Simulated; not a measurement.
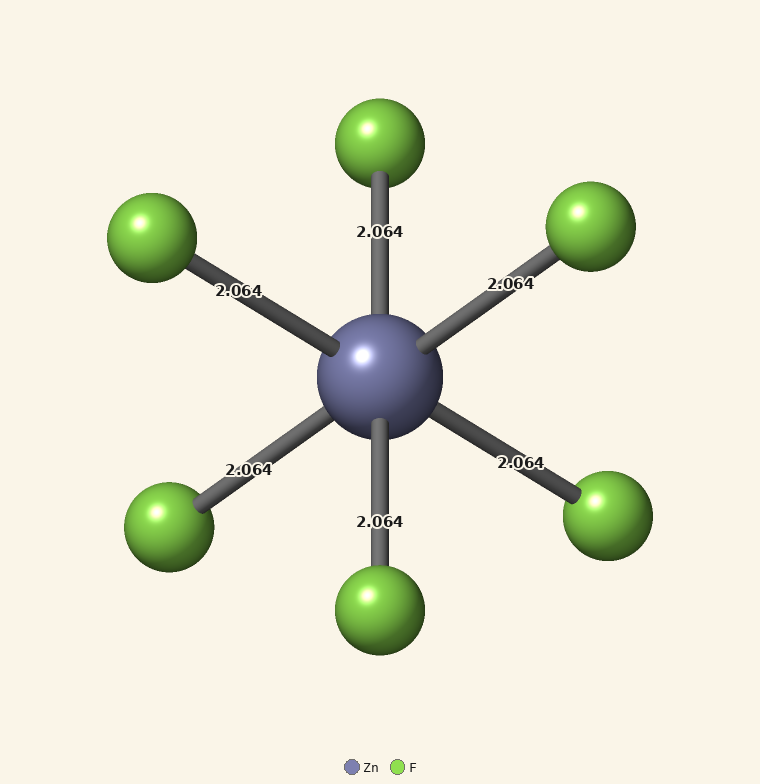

The surroundings of site Zn1 (at 0.500, 0.500, 0.500) in KZnF3 (Pm-3m), with bond lengths in Å.

The cell is taken from the geometry relaxed with DFT, PBE, plane waves, PAW.

```xyz
5
Lattice="4.1276 0.0000 0.0000 0.0000 4.1276 0.0000 0.0000 0.0000 4.1276" Properties=species:S:1:pos:R:3 pbc="T T T"
K     0.0000    0.0000    0.0000
Zn    2.0638    2.0638    2.0638
F     2.0638    2.0638    0.0000
F     0.0000    2.0638    2.0638
F     2.0638    0.0000    2.0638
```

Bond valence s = exp((R0 − d)/b), R0 fitted to published crystal structures with b = 0.37 Å; R0 in Å: Zn2+–F 1.615.

### Calculate the bond-valence sum of Zn1 from the bonds drawn.

6 × 0.297 = 1.78 v.u., against a formal valence of 2: underbonded (bonds long for this ion) by 0.22.

Further R0 (Å): K+–F 1.971.

### And over the whole structure?

| site | x, y, z | formal valence | bond-valence sum | difference |
| --- | --- | --- | --- | --- |
| K1 | 0.000, 0.000, 0.000 | +1 | 0.93 | -0.07 |
| Zn1 | 0.500, 0.500, 0.500 | +2 | 1.79 | -0.21 |
| F1 | 0.500, 0.500, 0.000 | −1 | 0.91 | -0.09 |

These sums include all anions within 5 Å. The global instability index (root mean square of the differences over all atoms) is 0.12 v.u.: moderate strain, common in real structures. Cells relaxed with PBE tend to have slightly long bonds, which would lower such sums; a cell held at other lengths needn't follow.

Timing: the PBE relaxation behind this (5 atoms in its input) needed 7.8 s of wall time on 2 threads of AMD EPYC 7R13 (Zen 3), with a peak memory of 0.51 GiB. Launch command: `dft run input.yaml --threads 2 --pin off --max-ram 29491MiB --backend cpu --events-out ev --progress --plain --runs-dir out`. The host was shared, and the program was a development build.
